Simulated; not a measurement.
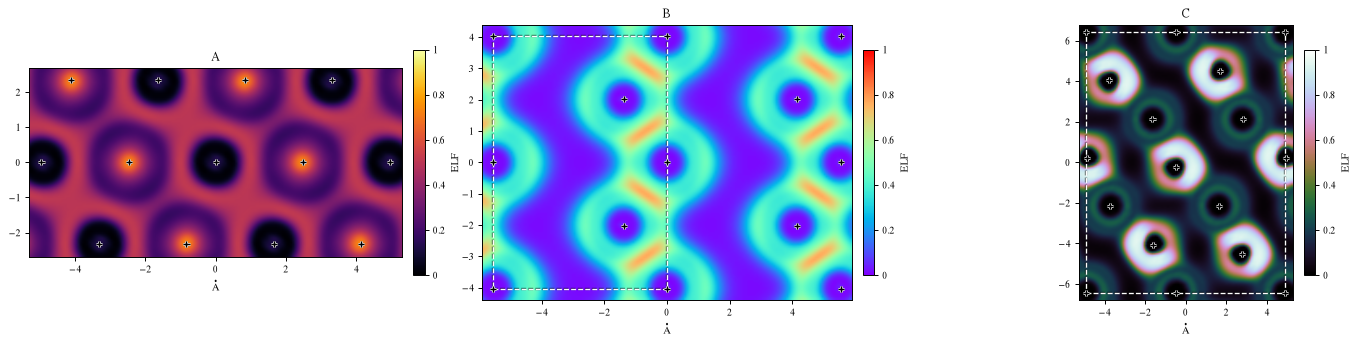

The electron localisation function of 3 systems, each on a plane through atoms (crosses mark nuclei in the plane).

These are results of DFT PBEsol, scalar-relativistic, plane waves, PAW, not measurements.

System 1: Ge, the (011̄) plane of the conventional cell. Space group Fddd; changed on purpose from its base cell (strain -0.0200 x Voigt [1, -1, 0, 0, 0, 0], atoms carried along).

```
Ge
1.0
     5.54439    0.00000    0.00000
     0.00000    0.00000   -5.65754
     0.00000    5.77069    0.00000
Ge
8
Direct
  0.75000 0.75000 0.25000
  0.25000 0.75000 0.75000
  0.25000 0.25000 0.25000
  0.75000 0.25000 0.75000
  0.50000 0.50000 0.00000
  0.00000 0.50000 0.50000
  0.00000 0.00000 0.00000
  0.50000 0.00000 0.50000
```

System 2: AlNi, the (101̄) plane of the calculation cell. Space group P4/mmm; a structure from a database of computed crystals, not necessarily the ambient phase; computed without spin polarisation.

System 3: InP₃, the (110) plane of the conventional cell. Space group R-3m.

```
CELL_PARAMETERS angstrom
7.42997 0.00000 0.00000
-3.71499 6.43455 0.00000
0.00000 0.00000 9.83813
ATOMIC_POSITIONS crystal
In 0.00000 0.00000 0.27328
In 0.66667 0.33333 0.60661
In 0.33333 0.66667 0.93995
In 0.66667 0.33333 0.06005
In 0.33333 0.66667 0.39339
In 0.00000 0.00000 0.72672
P 0.51784 0.48216 0.27687
P 0.18451 0.81549 0.61020
P 0.85117 0.14883 0.94354
P 0.51784 0.03568 0.27687
P 0.18451 0.36901 0.61020
P 0.85117 0.70235 0.94354
P 0.96432 0.48216 0.27687
P 0.63099 0.81549 0.61020
P 0.29765 0.14883 0.94354
P 0.14883 0.85117 0.05646
P 0.81549 0.18451 0.38980
P 0.48216 0.51784 0.72313
P 0.70235 0.85117 0.05646
P 0.36901 0.18451 0.38980
P 0.03568 0.51784 0.72313
P 0.14883 0.29765 0.05646
P 0.81549 0.63099 0.38980
P 0.48216 0.96432 0.72313
```

Which map belongs to which system?

Panel A is system 2, AlNi: the plane holds Al and Ni. Al–Ni (2.48 Å): the ELF is about 0.40 at the midpoint. Panel B is system 1, Ge: the plane holds Ge. Ge–Ge (2.45 Å): the ELF peaks at about 0.75 between the atoms (a shared electron pair). Panel C is system 3, InP₃: the plane holds In and P. In–P (2.64 Å): the ELF peaks at about 0.90 in the valence shell of P, 0.8 Å from its nucleus, and is about 0.55 at the midpoint.

Wall time of the runs: PBEsol single point (2 runs, 2 to 8 atoms), 7.3 to 12 s each on 1 to 2 threads; PBEsol cell relaxation (8 atoms), 23 s on 2 threads. They ran on Intel Xeon 6975P-C (Granite Rapids). Launch command of the longest: `dft run input.yaml --threads 2 --pin off --max-ram 5120MiB --backend cpu --events-out ev --progress --plain --runs-dir out`. Each time covers all that its run computed. The hosts were shared with other jobs. The program was a development build.
